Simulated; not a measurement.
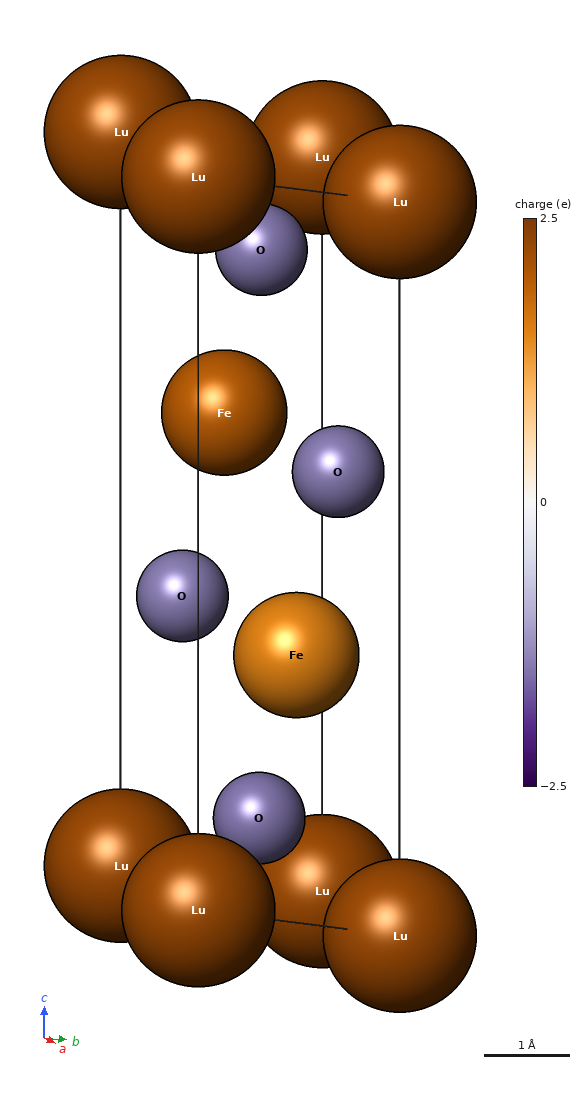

Spheres-only representation of a periodic structure, projected slightly off an axis. The simulation cell is outlined; an atom on or near a face, edge or corner is repeated at each equivalent position. The atoms of this LuFe2O4 cell are coloured by their Bader charge.

Results below were computed with DFT, PAW plane waves, r2SCAN+U; the settings were plane-wave cutoff 500 eV, a 6×6×6 mesh of k-points, Fermi-Dirac smearing of 0.1 eV, U_eff = 6.59 eV on Fe d, inter-site V terms, collinear spins. The state is ferrimagnetic.

Describe the charge distribution among the elements.

Answer. Most positive: Lu; most negative: O. Charges: about Lu +2.2 e; Fe +1.5 to +1.9 e; O -1.4 e.

Origin: a structure as deposited in the Crystallography Open Database, scaled to 103.2 % of the listed volume; unrelaxed. It was run through an electronic-structure code as a DFT input.

Timing: the run behind this (7 atoms in its input) needed 3.4 min of wall time on one thread (processor not recorded). The program was a development build.
